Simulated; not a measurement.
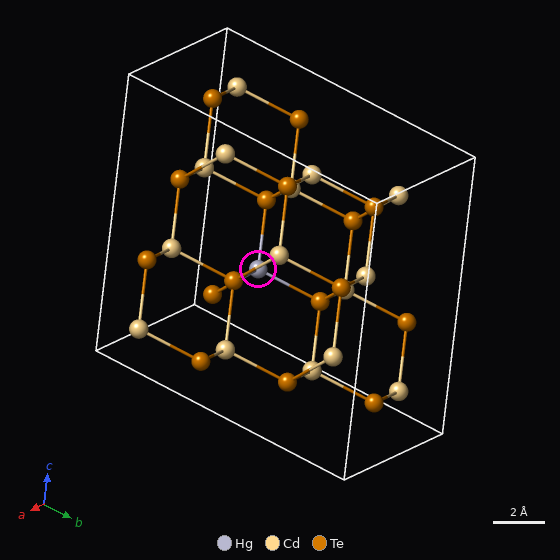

An orthographic ball-and-stick view of the structure, slightly off an axis. One supercell is framed, with atoms on its boundary repeated. The host is CdTe, in a cell of 32 sites, and the cell is neutral. A ring marks the defect's site.

Question: Where does the cell differ from the host, and how?

Answer: Mercury on a cadmium site (a substitutional impurity). It is bonded to four Te in a tetrahedral arrangement at about 2.8 Å.

The atoms were relaxed in the host's cell with the program, DFT PBEsol, scalar-relativistic, plane waves, PAW.

Cost: the PBEsol relaxation behind this (32 atoms in its input) needed 39 s of wall time on 8 threads of Arm Neoverse V2, with a peak memory of 3.6 GiB. The machine was shared, so the time is rough. The program was a development build.
